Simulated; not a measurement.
**CuPt: densities and their changes**

Space group R-3m; the calculation finds a residual pressure of about 5 GPa at this fixed cell. The cell comes from a database of computed structures, not from a measurement.

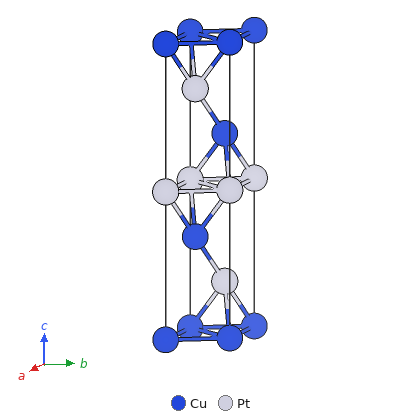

The conventional cell.

```
Cu Pt
1.0
     2.72459    0.00000    0.00000
    -1.36230    2.35957    0.00000
     0.00000    0.00000   12.73336
Cu Pt
3 3
Direct
  0.66667 0.33333 0.33333
  0.33333 0.66667 0.66667
  0.00000 0.00000 0.00000
  0.66667 0.33333 0.83333
  0.00000 0.00000 0.50000
  0.33333 0.66667 0.16667
```

Level of theory: DFT PBE, scalar-relativistic, plane waves, PAW.

Core electrons are frozen (PAW), so the maps are meaningful between the atoms, not at the nuclei.

## 1. Bonding charge

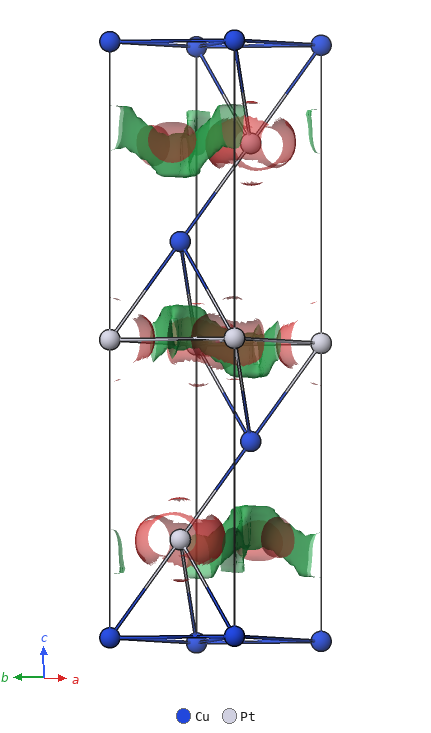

Deformation density (self-consistent density less superposed neutral spherical atoms): green surfaces at +0.05 and red ones at −0.05 e/Å³, in the conventional cell seen at an oblique angle (the regions close to the nuclei are left out). Cores are masked to 0.9 Å (Cu) and 0.9 Å (Pt).

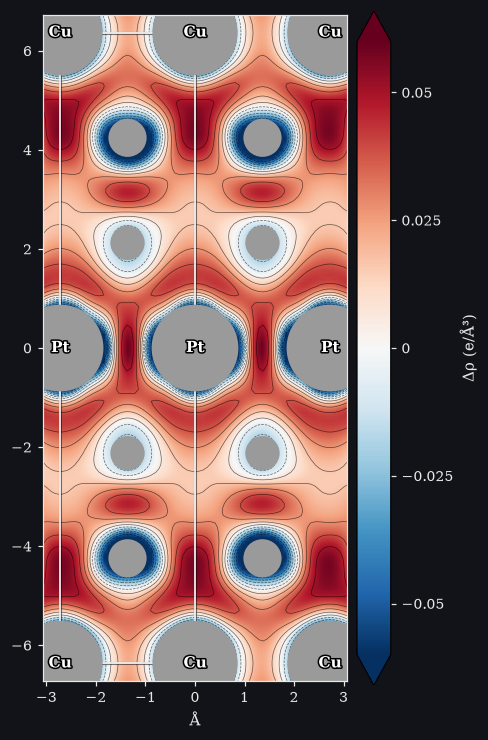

Second picture: a map on the (100) plane of the conventional cell, with grey discs over the atomic cores.

Read the map: where is density gained and where lost?

Answer. Cu–Pt (2.64 Å): Δρ is +0.05 e/Å³ at the midpoint (this contact isn't in the plane drawn).
Cu–Cu (2.72 Å): Δρ is +0.02 e/Å³ at the midpoint.
Pt–Pt (2.72 Å): Δρ is +0.06 e/Å³ at the midpoint.
Over the whole cell, outside the masked cores, the largest gain, 0.06 e/Å³, lies 1.4 Å from a platinum nucleus, and the largest loss lies at the edge of the masked core of Pt.
The rearranged charge, half the integral of |Δρ|, is about 0.27 e an atom.
Bader charges: Cu +0.31 and Pt −0.31 e. Among metals such charges hang on how the charge between the atoms is shared out.

## 2. Moving an atom

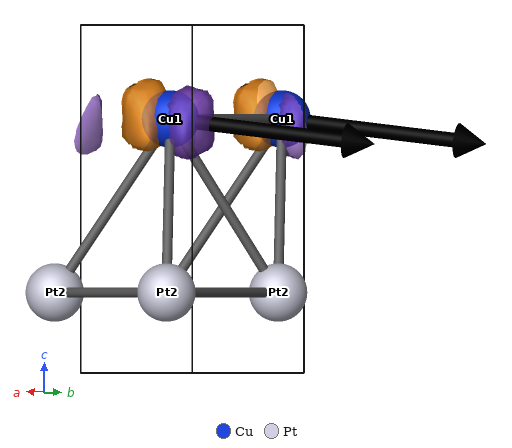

Cu1 was moved by 0.05 Å roughly along [−1 1 0] in the axes of the cell drawn (arrow, not to scale). Change of the density less the rigid motion of the neutral atom's own density: orange surfaces at +0.015 and purple ones at −0.015 e/Å³, in the cell of the calculation (origin moved) seen along [110].

How do the electrons respond beyond following the atom?

Answer. About 0.03 e is rearranged in the cell. Outside the cores the largest gain lies at the edge of the masked core of Cu, and the largest loss lies there too, on other sides.

How much does the computed force on the atom change?

Answer. The force on it changes by 0.12 eV/Å along the move, against it: a stiffness of about 2.5 eV/Å² for this sublattice shift.

## 3. Change of volume

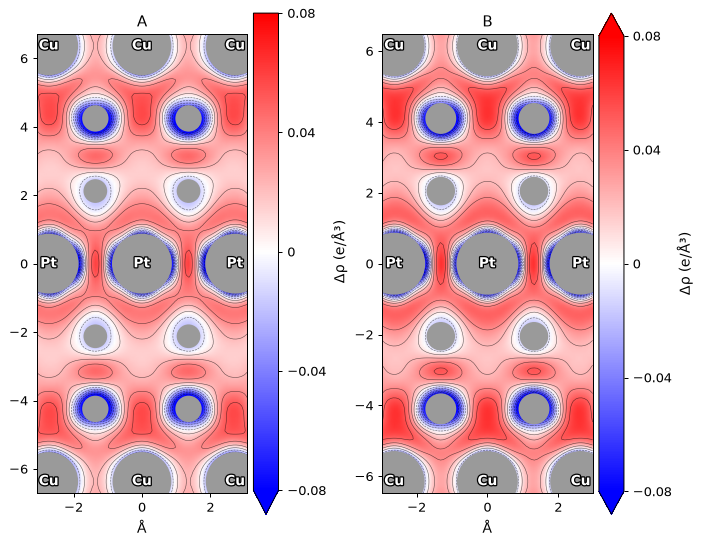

CuPt: deformation density on the (100) plane of the conventional cell at two volumes, with the same fractional coordinates and one colour scale. Grey discs cover the cores. Panel B has 90 % of the volume of panel A.

What changes between the database cell and the scaled one?

Answer. From A to B, Cu–Cu goes from 2.72 to 2.63 Å, and Δρ at its midpoint from +0.02 to +0.03 e/Å³.
- From A to B, Pt–Pt goes from 2.72 to 2.63 Å, and Δρ at its midpoint from +0.06 to +0.07 e/Å³.
- The pressure is 5 GPa in A and 36 GPa in B.
- The rearranged charge is 0.27 e an atom in A and 0.27 e in B.

## 4. Putting it together

The two pressures give a mean stiffness −ΔP/Δln V of about 293 GPa over this range, with the atoms held at their fractional positions.

Cost: 3 timed runs behind this (inputs of 2 atoms) needed 71 s to 2.7 min of wall time each, on one thread of Arm Neoverse N1. Launch command: `dft run input.yaml --threads 1 --pin off --max-ram 2560MiB --backend cpu --events-out ev --progress --plain --runs-dir out`. The hosts were shared with other jobs. The program was a development build.
